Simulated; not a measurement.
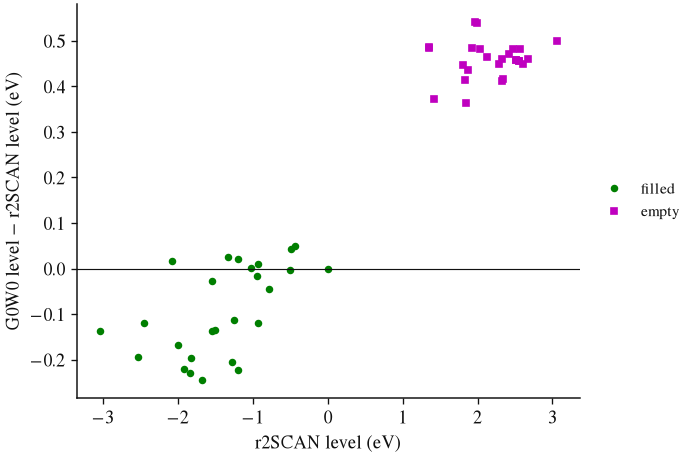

Change of each level from r2SCAN to G0W0 against its r2SCAN energy, both sets counted from their own valence top.

System: MoS₂, space group P-6m2 (No. 187), 3 atoms in the cell, relaxed with r2SCAN+rVV10; a = 3.171 Å, c = 6.810 Å (hexagonal axes). Starting point: r2SCAN, norm-conserving set, no spin polarisation, no spin-orbit coupling, 6×6×2 k mesh, 1088 eV cutoff, fixed occupations. Many-body step: G0W0 with empty bands 223, screening cutoff 140 eV and frequency treatment contour deformation.

**By how much does the gap open?**

Over the k points that were corrected, the smallest gap goes from 1.35 eV in r2SCAN (A to K) to 1.79 eV in G0W0 (A to (0.17, 0.17, 0.00)), a change of +0.44 eV (+33 %).

**What are the quasiparticle weights at the band edges?**

The quasiparticle weight (renormalisation factor) lies between 0.72 and 0.75 for the top filled and first empty levels.

**Is the correction a rigid shift of the empty levels?**

Counted from the valence top, the lowest empty level moves by +0.48 eV at K, +0.46 eV at A and +0.37 eV at (0.17, 0.17, 0.00); over the 13 points that were corrected the shifts run from +0.36 to +0.54 eV: a spread of 0.18 eV on a mean of 0.45 eV, so one scissor shift doesn't describe this level. Only two empty levels a point were corrected, so a higher one could drop under them. The top filled level also moves against the valence top, by −0.12 eV at L.

```csv
k point,r2SCAN direct gap (eV),G0W0 direct gap (eV)
K,1.84,2.28
A,2.51,2.97
"(0.17, 0.17, 0.00)",2.69,3.10
```

The k mesh is coarse (spacing up to 0.46 Å⁻¹), so the values aren't converged. The potentials were made for another functional. Spin-orbit coupling is left out, which matters for Mo. The usual form of MoS2 is the layered 2H or 3R polytype. Bands, cutoffs and mesh are finite, so these values aren't at the basis limit.

Timing: the run behind this (3 atoms in its input) took 3.9 min on 2 threads of Arm Neoverse V2, with a peak memory of 1.1 GiB. Command: `dft run input.yaml --threads 2 --pin off --max-ram 3686MiB --backend cpu --events-out ev --progress --plain --runs-dir out`. The host was shared with other jobs. The program was a development build.
